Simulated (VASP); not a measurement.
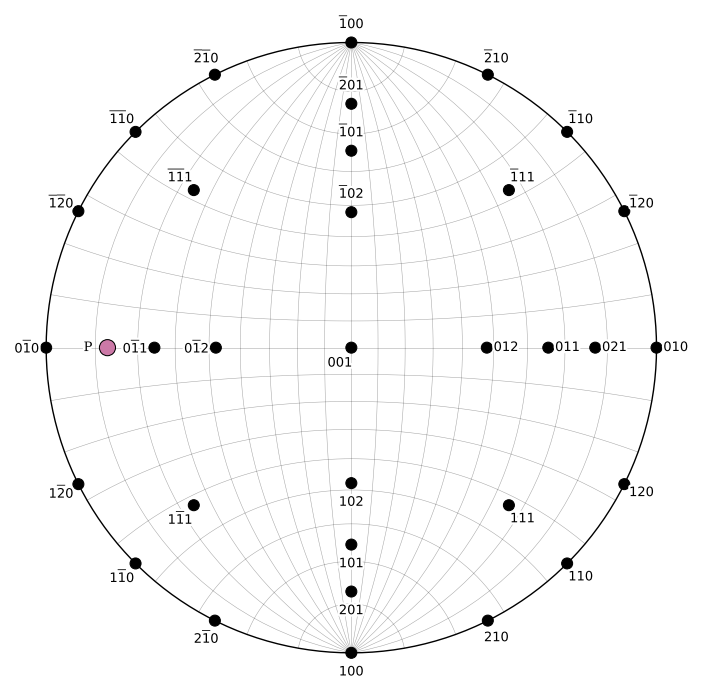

For ZrGeS, an entry of the Crystallography Open Database, as set up for an electronic-structure calculation: stereographic projection of plane normals (upper hemisphere) centred on (0 0 1). Symmetry computed with spglib at a tolerance of 0.002 Å; standard conventional cell.

a = 3.626 Å, b = 3.626 Å, c = 8.019 Å, α = 90.00°, β = 90.00°, γ = 90.00°.

Index the pole marked P.

P is (0 −2 1), 77.3° from the centre.

What is the angle between the normals of (0 −1 1) and (0 1 0), and what are their d_hkl = 1/|g|?

155.7°; d = 3.304 Å and 3.626 Å.

Run time: the PBE single point behind this (6 atoms in its input) took 2.1 min on one MPI rank of Intel Xeon Platinum 8488C (Sapphire Rapids). The host was shared with other jobs, which can slow a run.
